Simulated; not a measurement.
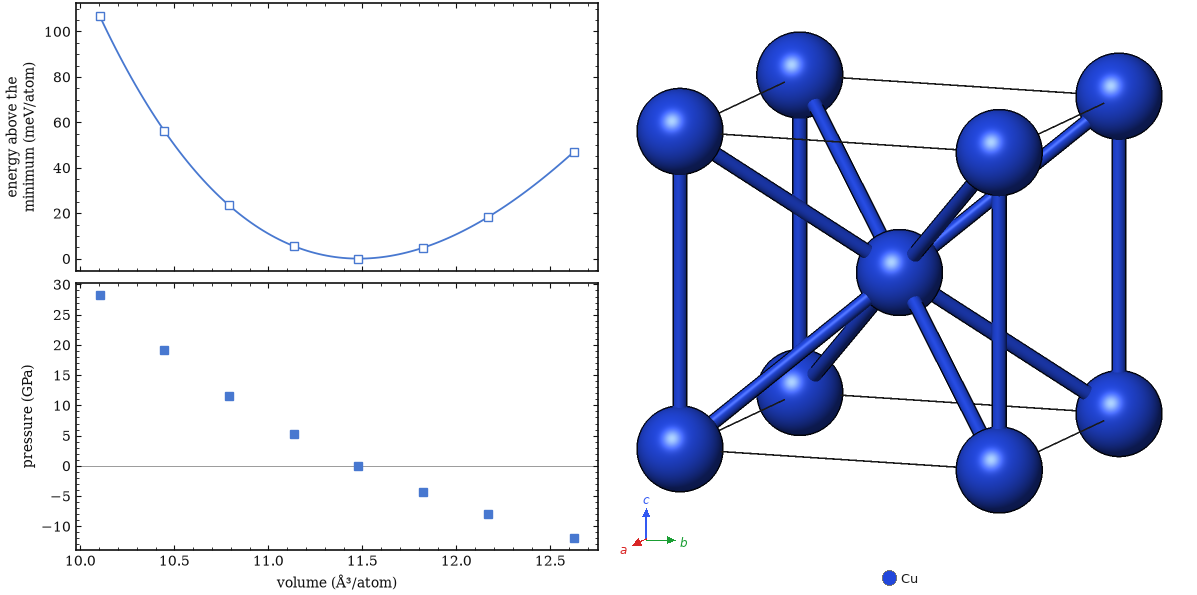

The figure shows the energy above the minimum and pressure against volume for Cu, space group I4/mmm (No. 139). The conventional cell is drawn beside the plot.

Structure:
```
Cu
1.0
    -1.44769    1.44769    1.36931
     1.44769   -1.44769    1.36931
     1.44769    1.44769   -1.36931
Cu
1
Cartesian
  0.0000 0.0000 0.0000
```

Computed with an electronic-structure code: third-order Birch-Murnaghan fit to density functional energies at scaled volumes of the given relaxed cell, shape and atoms relaxed at each volume (as far as symmetry leaves them free); energies count from the fitted minimum; plane waves with PAW datasets, Γ-centred k mesh. Level: r2SCAN, no spin polarisation.

wave cutoff 500 eV; k mesh 20×20×20; occupations Gaussian; smearing width 0.1 eV.

Question: Give the fitted equation-of-state parameters.

Answer: A third-order Birch–Murnaghan fit gives V0 = 11.48 Å³/atom, B0 = 160 GPa and B′ = 5.0.

Question: How does the pressure vary with volume?

Answer: It falls from 28.26 GPa at volume 10.102 Å³/atom to −11.94 GPa at 12.627 Å³/atom, and changes sign near 11.48 Å³/atom.

Question: Is there a gap?

Answer: No, the levels on the k mesh show a metal at every point.

Wall-clock times, where recorded: r2SCAN fixed-volume relaxation (7 runs), 12 to 25 s each on one thread of Intel Xeon 6975P-C (Granite Rapids); r2SCAN cell relaxation, 42 s on one thread of Intel Xeon Platinum 8488C (Sapphire Rapids). Each time covers all that its run computed. The hosts were shared with other jobs. The program was a development build.
